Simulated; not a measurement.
## Run report: ZrO₂, single-point calculation

- system: ZrO₂ (Fm-3m, 3 atoms in the cell)
- method: DFT PBE+D3(BJ), scalar-relativistic, plane waves, PAW, PAW set soft_1, no spin polarisation

The structure derives from an entry of the Crystallography Open Database.

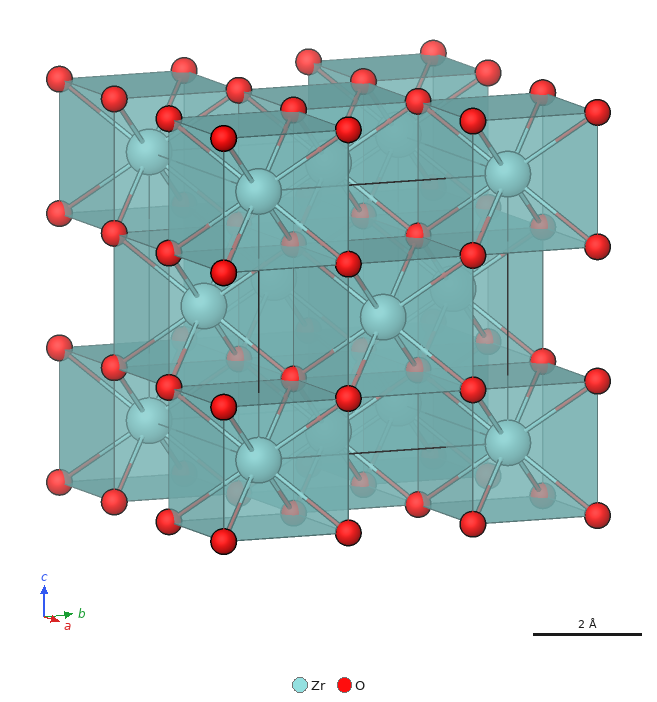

*The input geometry (polyhedral view of the cell 4 times as large as that of the calculation, set on its symmetry axes, seen slightly off an axis; polyhedra are completed across the faces of the cell). An atom can appear more than once, as a periodic image.*

## The input
```yaml
crystal:
  lattice:
    - [0.0, 2.535, 2.535]
    - [2.535, 0.0, 2.535]
    - [2.535, 2.535, 0.0]
  atoms:
    - { symbol: Zr, position: [0.0, 0.0, 0.0] }
    - { symbol: O, position: [0.25, 0.25, 0.25] }
    - { symbol: O, position: [0.75, 0.75, 0.75] }
basis:
  ecutwfc: 420
kpoints:
  mp_grid: { grid: [6, 6, 6] }
hamiltonian:
  xc: pbe
  pseudopotentials: { kind: paw, paw: { folder: soft_1 } }
  dispersion: d3bj
scf:
  occupations: { method: gaussian, width: 0.1 }
output:
  forces: true
  stress: true
  eigenvalues: true
```

Machine: 1 thread of Arm Neoverse V1, 24 GiB of memory available, shared host.

Command:
```bash
dft run input.yaml --threads 1 --pin off --max-ram 3072MiB --backend cpu --events-out ev --progress --plain --runs-dir out
```

## Output
```
Engine: dft, aarch64-unknown-linux-gnu
Pseudopotentials: kind: paw
Pseudopotential: Zr, paw, valence charge 12, recommended cutoff 420 eV (normal), [file]
Pseudopotential: O, paw, valence charge 6, recommended cutoff 420 eV (normal), [file]
Functional definition: PBE
  parameter kappa = 0.804
  parameter beta = 0.06672455060314922
  exchange = pbe_x(kappa = kappa, mu = beta*pi^2/3)
  correlation = pbe_c(beta = beta)
Crystal: 3 atoms, lattice volume = 32.581 Å³
Basis set: ecut = 420 eV, 609 PW (Γ), exchange–correlation on 48×48×48 points (8 copies of the dense FFT grid, shifted against one another)
Bands: 16, of which v1, the nominal top of the filled ones, is band 12 counted from 1 (11 counted from 0)
Symmetry: 48 space group operations
Space group: Fm-3m (ITA 225), of the structure as read, at distance tolerance 3.2e-5 Å
k-points: 16 of 216
Non-local potential: Zr, projectors of the file, l = 0: 3, l = 1: 2, l = 2: 2, l = 3: 1
Non-local potential: O, projectors of the file, l = 0: 2, l = 1: 2, l = 2: 1
PAW form: soft (Blöchl's): semilocal exchange-correlation on the pseudo side does not see the compensation charge
PAW one-centre angular grid: Zr, 590 points (default); XC on 64 Gauss nodes
PAW one-centre angular grid: O, 110 points (default); XC on 64 Gauss nodes
Initial density: superposition of atomic densities (chi_scale 0.1, normalization cell, long waves kept (reshape's long-wave potential 0.00 eV rms))
Initial wavefunctions: pseudopotential atomic-orbital guess
Functional: x = pbe(κ = 0.804, μ = 0.2195149727645171), c = pbe(β = 0.06672455060314922)
SCF iter   1: F=—  HF=-5324.749384 eV  |F-HF|=—  |Δ(HF+E_count)|=         —  Δρ=6.08e-2  dr2=1.19e0  ethr=3.10e-3  ⟨swp⟩=5.3  Hψ=1213  notcnv=0
preconditioner: auto → none  [insulator: Δε(μ)=3.872 eV  Ē_g=17.548 eV  σ=0.100 eV  W_gap=1.00  n_scr=14 (ndim 8)  ℏωp=30.5 eV  f_vac=0.000  D(μ)=0.00/eV (n_scr^D=0)  ε∞_Penn≈4.0]
SCF iter   2: F=—  HF=-5324.607779 eV  |F-HF|=—  |Δ(HF+E_count)|=   1.42e-1  Δρ=2.56e-2  dr2=1.33e-1  ethr=3.10e-3  ⟨swp⟩=2.9  Hψ=568  notcnv=0
SCF iter   3: F=—  HF=-5324.643721 eV  |F-HF|=—  |Δ(HF+E_count)|=   3.59e-2  Δρ=6.41e-3  dr2=1.23e-2  ethr=5.54e-4  ⟨swp⟩=2.0  Hψ=297  notcnv=0
SCF iter   4: F=—  HF=-5324.647051 eV  |F-HF|=—  |Δ(HF+E_count)|=   3.33e-3  Δρ=5.37e-4  dr2=4.04e-5  ethr=5.13e-5  ⟨swp⟩=3.0  Hψ=414  notcnv=0
SCF iter   5: F=—  HF=-5324.647012 eV  |F-HF|=—  |Δ(HF+E_count)|=   3.89e-5  Δρ=1.29e-4  dr2=1.48e-6  ethr=1.68e-7  ⟨swp⟩=2.2  Hψ=436  notcnv=0
SCF iter   6: F=-5324.647014 eV  HF=-5324.647014 eV  |F-HF|=8.87e-9  |Δ(HF+E_count)|=   2.55e-6  Δρ=5.93e-6  dr2=6.75e-9  ethr=4.17e-10  ⟨swp⟩=6.9  Hψ=1301  notcnv=0
SCF 1 converged in 6 iterations: F = -5324.647014 eV  dr2 = 6.75e-9
  greatest PAW one-centre occupation: 0.997 electrons in one spin orbital (limit 2), on the Zr atom at site 0 (counted from 0), in its partial waves of l = 0
SCF converged after 6 iterations
Free energy (F): -5324.647014 eV
Harris-Foulkes:  -5324.647014 eV  (|F-HF|=8.87e-9)
Internal energy: -5324.647014 eV  (E = F + TS)
E sigma→0 (E₀):  -5324.647014 eV
Fermi energy:    13.992620 eV
--- Per-component energies (eV) ---
  E_band       = -57.487738
  E_kinetic    = 657.348757
  E_local      = -1102.925750  (includes V_loc(G=0)·N_el)
  E_nonlocal   = 176.192365
  E_hartree    = 380.726022
  E_xc         = -300.671502
  E_vxc        = -369.213417  (∫ρ·V_xc dr)
  E_paw        = -3288.756006  (= ΣΔE_a)
  E_vpaw       = -180.343359  (= ΣTr[D̂ρ^β])
  E_aug_tail   = 0.001568  (compensation charges beyond the density's cutoff)
  E_ewald      = -1845.751294
  E_disp       = -0.811176  (pairwise vdW)
  E_smearing   = -0.000000  (= −TS)
  E_closure    = -0.000000  (closes the sum)
  Σ components = -5324.647014   (vs F -5324.647014, Δ=0.00e0)
--- Forces (eV/Å), atoms counted from 1 ---
  atom   1  Zr    -0.00000000    -0.00000000    -0.00000000
  atom   2  O     -0.00000000    -0.00000000     0.00000000
  atom   3  O      0.00000000     0.00000000    -0.00000000
  max |Σ_I F_I| component: 3.04e-18 eV/Å
--- Stress (GPa, compression-positive) ---
        2.591951      -0.000000       0.000000
       -0.000000       2.591951      -0.000000
       -0.000000      -0.000000       2.591951
  P = ⅓ Tr σ = 2.5920 GPa (25.920 kbar)
--- Band table (eV; the first three rows and the last of 16) ---
  k-point 0: bands = ["-35.7327", "-13.5498", "-13.5498", "-13.5498", "-5.9599", "-3.3526", "6.9944", "6.9944", "6.9944", "11.7582", "11.7582", "11.7582", "15.6898", "15.6898", "18.9596", "21.8023"]
  k-point 1: bands = ["-35.7202", "-13.7492", "-13.5685", "-13.5685", "-5.5829", "-3.6135", "7.2563", "7.2563", "7.7208", "11.1552", "11.3070", "11.3070", "16.1419", "16.1419", "19.5614", "21.1292"]
  k-point 2: bands = ["-35.6951", "-14.1084", "-13.6055", "-13.6055", "-5.0361", "-3.8425", "7.7819", "7.7819", "9.1103", "10.2120", "10.7583", "10.7583", "16.4663", "16.4663", "18.6925", "20.9509"]
  k-point 15: bands = ["-35.6659", "-14.1908", "-13.8937", "-13.7374", "-4.3772", "-3.9629", "6.8967", "8.2800", "9.5015", "10.3167", "10.8617", "12.1441", "16.5666", "17.0441", "18.4184", "19.0752"]
```

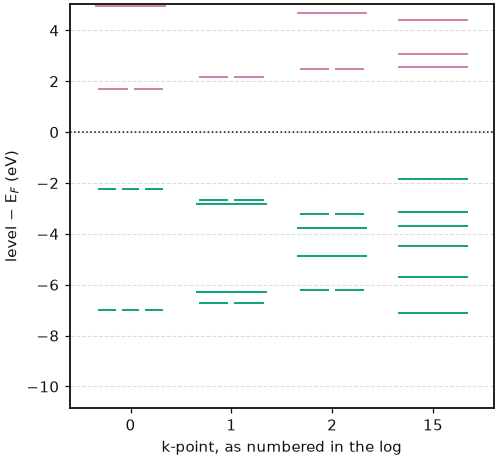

*Kohn–Sham levels near the Fermi level (dotted) at the few k-points that the log prints; levels within 0.02 eV of each other stand side by side.*

Among these points the highest filled and lowest empty levels are 3.55 eV apart; the gap on the full mesh, 3.40 eV, has an edge at a point that isn't printed.

## Summary

| quantity | value |
| --- | --- |
| outcome | converged |
| space group (tolerance 0.01 Å) | Fm-3m (225) |
| electrons treated | 24 |
| free energy | −5324.6470 eV |
| Fermi energy | 13.993 eV |
| gap on the k-point mesh | 3.40 eV |
| pressure | 2.59 GPa |
| largest force (length of the vector) | under 0.001 eV/Å |
| wall time | 0.74 s |
| peak memory | 0.26 GiB |
